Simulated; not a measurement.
Consider BaP2Rh2.

Input file:

```
crystal:
  lattice:
    - [-1.9750285596, 1.9750285596, 6.3954343597]
    - [1.9750285596, -1.9750285596, 6.3954343597]
    - [1.9750285596, 1.9750285596, -6.3954343597]
  atoms:
    - { symbol: Ba, position: [0.0, 0.0, 0.0] }
    - { symbol: Rh, position: [0.25, 0.75, 0.5] }
    - { symbol: Rh, position: [0.75, 0.25, 0.5] }
    - { symbol: P, position: [0.34906778, 0.34906778, 0.0] }
    - { symbol: P, position: [0.65093222, 0.65093222, 0.0] }
hamiltonian:
  xc: pbe
  pseudopotentials: { kind: paw }
kpoints:
  mp_grid: { grid: [9, 9, 9] }
scf:
  occupations: { method: gaussian, width: 0.015 }
output:
  forces: true
  stress: true
  eigenvalues: true
  write_density: true
  write_potential: true
  elf: true
  volumetric_format: npy
```

Launched as:

```sh
dft run input.yaml --threads 2 --pin off --max-ram 5632MiB --backend cpu --events-out ev --progress --plain --runs-dir out
```

Below, planes, directions and counts refer to the conventional cell (a = 3.95 Å, b = 3.95 Å, c = 12.79 Å, α = 90.00°, β = 90.00°, γ = 90.00°).

Space group I4/mmm; a cell that goes back to a database of computed crystals (as listed there, or changed since), not necessarily the ambient phase; not relaxed (largest force 0.4 eV/Å).

Theory: Kohn-Sham DFT of a periodic cell, PBE, built-in PAW.

What can the converged valence pseudo-density and electron localisation function tell about the bonding?

P–Rh (2.35 Å): ρ at the midpoint is about 0.64 e/Å³; the ELF peaks at about 0.75 in the valence shell of P, 0.8 Å from its nucleus, and is about 0.40 at the midpoint.

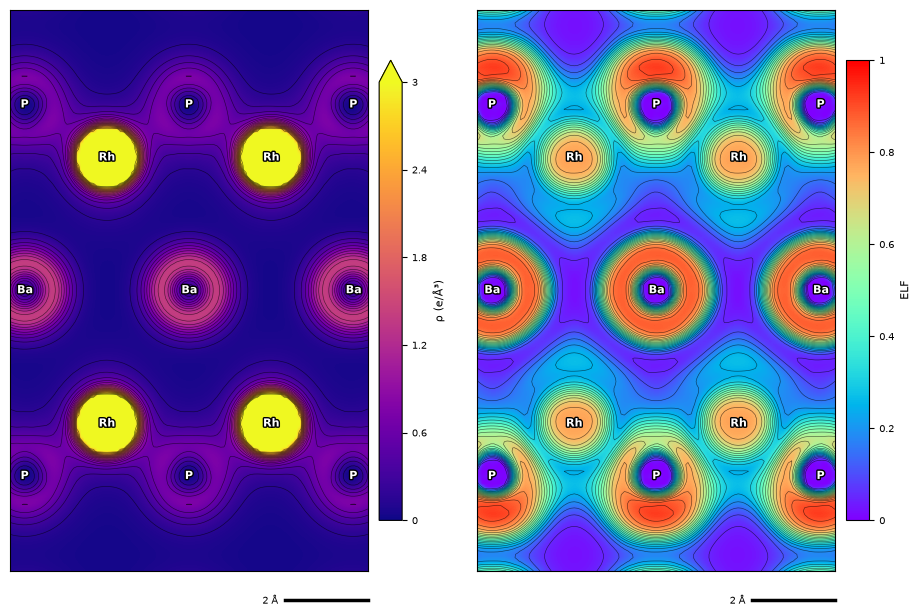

Computed valence pseudo-density and electron localisation function on the (100) plane of the conventional cell, in this order. 

The density is the valence pseudo-density of a PAW calculation; it isn't the true density close to the nuclei.

The PBE single point behind this (5 atoms in its input) took 3.8 s of wall time on 2 threads of AMD EPYC 9R45 (Zen 5), with a peak memory of 0.58 GiB. The host was shared with other jobs. The program was a development build.
